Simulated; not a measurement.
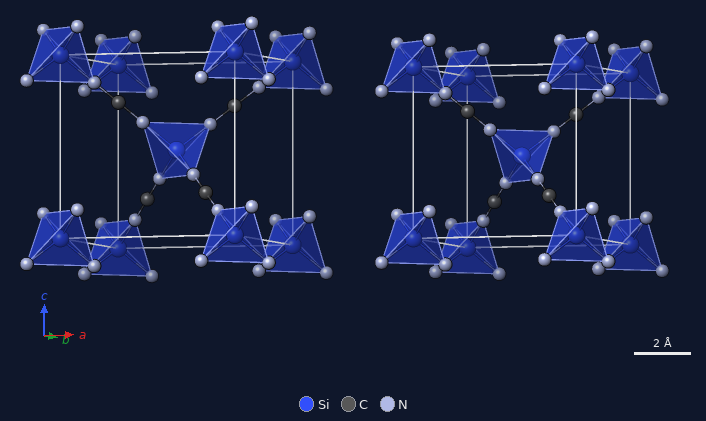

Two geometries of solid SiC$_{2}$N$_{4}$ (set up in Pn-3m) (coarse preliminary run), drawn at one scale. One is the start of a relaxation, the other its converged end. A polyhedral model of the cell of the calculation, seen from a free direction.

Theory: DFT LDA, scalar-relativistic, plane waves, PAW. Settings: plane-wave cutoff 420 eV; k-point mesh 4 × 4 × 4; occupations gaussian; smearing width 0.1 eV; no spin polarisation; cell and atoms relaxed; force threshold 0.05 eV/Å; at most 80 steps.

Which of the two is the end point?

The left one is the relaxed one. Over 4 accepted moves (6 points after the start) the energy falls by 445 meV per atom. The largest force component goes from 5.1 to 0.025 eV/Å. The pressure goes from 39.16 to 0.31 GPa. At 2 points the geometry stayed and the basis and grid were re-selected for the new cell (energy shift of 26.4 meV per atom at most each time). The largest moves relative to the cell, 0.018 Å, are those of N atoms. C and Si stay in place. Cell: a = b = c 6.189 → 6.625 Å (+7.1 %). Volume +22.7 %. Among the contacts that change: C–N 1.104 → 1.200 Å, N–Si 1.576 → 1.669 Å. The space group stays Pn-3m (No. 224).

A run of the LDA cell relaxation behind this (14 atoms in its input) took 50 s of wall time on 4 threads of Intel Xeon at 2.5 GHz (Skylake/Cascade Lake), with a peak memory of 0.7 GiB. The command was `dft run input.yaml --threads 4 --pin off --max-ram 12288MiB --backend cpu --events-out ev --progress --plain --runs-dir out`. The host was shared, and the program was a development build.
